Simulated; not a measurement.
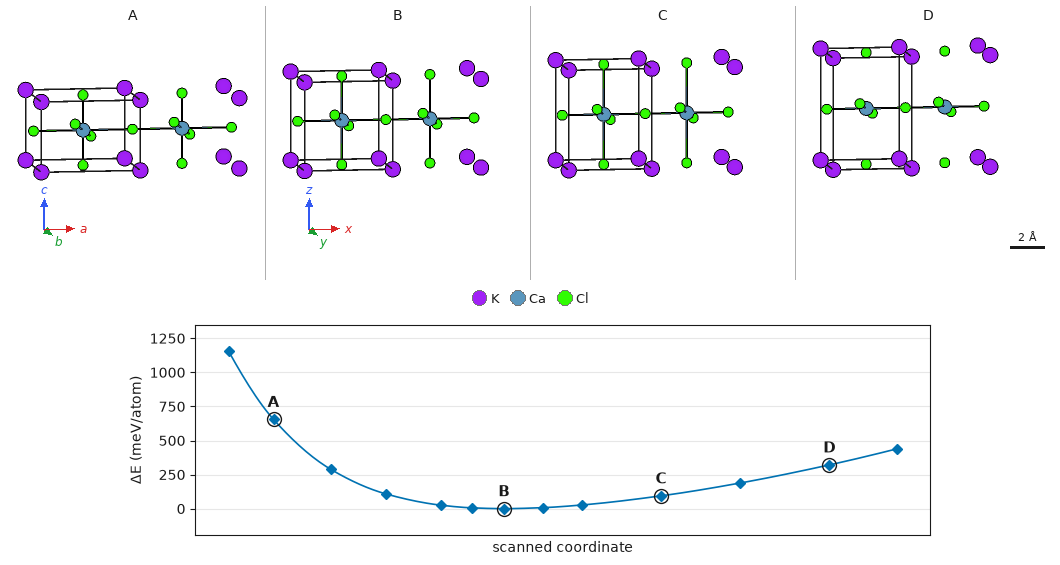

A scan of solid KCaCl3 (Pm-3m) along one coordinate. x, y and z are the Cartesian axes of the input. Style: ball-and-stick. Shown: the cell of the calculation, repeated 2 × 1 × 1 with one cell outlined, along the b axis, with a slight tilt.

Level of theory: DFT PBEsol, scalar-relativistic, plane waves, PAW. Set-up: plane-wave cutoff 420 eV; k-point mesh 6 × 6 × 6; occupations gaussian; smearing width 0.05 eV; no spin polarisation. Energies (free energies at the smearing named) are counted from the relaxed crystal.

> What is being scanned?

The ratio of the cell's length along z to its lengths across, counted as 1 for the reference, is changed at fixed volume (a tetragonal or Bain path), with the atoms kept at their fractional coordinates. In the frames the relative ratio is 0.707 (A), 1.00 (B), 1.20 (C), 1.414 (D). The lowest computed point lies at the relative ratio 1.00 (0 meV/atom). At the ends of the scan the energy is 1153 meV/atom (0.65) and 439 meV/atom (1.50). The distortion takes the space group from Pm-3m to P4/mmm. At the relative ratio 1.50 the cell of the drawing goes a 5.306 → 4.635 Å, b 5.306 → 4.635 Å, c 5.306 → 6.953 Å.

Timing: 13 of the runs behind this (PBEsol single point; inputs of 5 atoms) needed 20 to 39 s of wall time each (median 34 s), on one thread of Intel Xeon at 2.5 GHz (Skylake/Cascade Lake). Launch command: `dft run input.yaml --threads 1 --pin off --max-ram 2560MiB --backend cpu --events-out ev --progress --plain --runs-dir out`. The hosts were shared with other jobs. The program was a development build.
